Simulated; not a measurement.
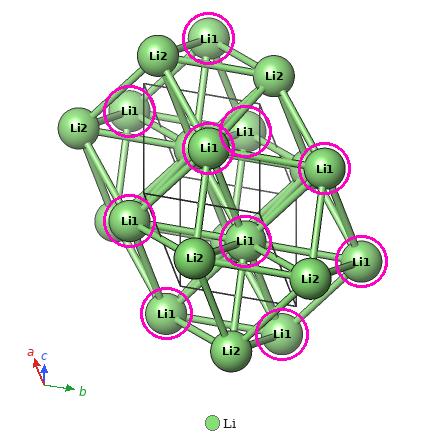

The system is Li (P6_3/mmc, No. 194; 2 atoms in the cell); the picture shows the reference structure. Atom Li1 is moved over a plane while all other atoms and the cell stay fixed (its periodic images move with it) (x along [1 0 0], y along [1 2 0], z along [0 0 1] of the conventional cell). Coordinates scanned: (1) shift of Li1 along y; (2) shift of Li1 along z. The grid has 5 × 5 points; 15 points were computed and 10 follow by symmetry. Points are written as (first, second). Energies: meV per cell, counted from the lowest grid point. The reference cell is the one listed in the database, not relaxed at this level. Computed with DFT r2SCAN, scalar-relativistic, plane waves, PAW. Settings: cutoff 500 eV, k-mesh 18×18×10 in the order of the run's cell vectors, gaussian smearing 0.15 eV, no spin polarisation.

Its coordinates:

```
CELL_PARAMETERS angstrom
3.11100 0.00000 0.00000
-1.55550 2.69421 0.00000
0.00000 0.00000 5.09300
ATOMIC_POSITIONS crystal
Li 0.33333 0.66667 0.25000
Li 0.66667 0.33333 0.75000
```

Range: shift of Li1 along y from −0.2 to 0.2 Å; shift of Li1 along z from −0.2 to 0.2 Å.

### Predict the map.

The lowest grid point is at (0.0 Å, 0.0 Å). No other kind of well shows on this grid. The highest grid point, (0.2 Å, −0.2 Å), lies 29.8 meV above the lowest. Fitted over the points near the minimum, the curvatures are about 0.19 and 1.2 eV/Å² along the soft and the stiff direction.

| shift of Li1 along z ↓, shift of Li1 along y → | −0.2 | −0.1 | 0.0 | 0.1 | 0.2 |
| --- | --- | --- | --- | --- | --- |
| 0.2 | 28.7 | 26.2 | 25.2 | 26.3 | 29.8 |
| 0.1 | 9.5 | 7.1 | 6.3 | 7.3 | 10.5 |
| 0.0 | 3.2 | 0.9 | 0.0 | 1.0 | 4.1 |
| −0.1 | 9.5 | 7.1 | 6.3 | 7.3 | 10.5 |
| −0.2 | 28.7 | 26.2 | 25.2 | 26.3 | 29.8 |

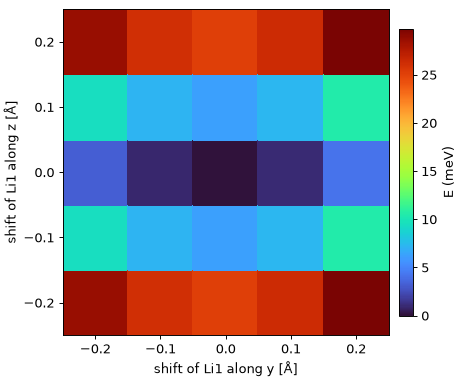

Drawn: one coloured cell a grid point.
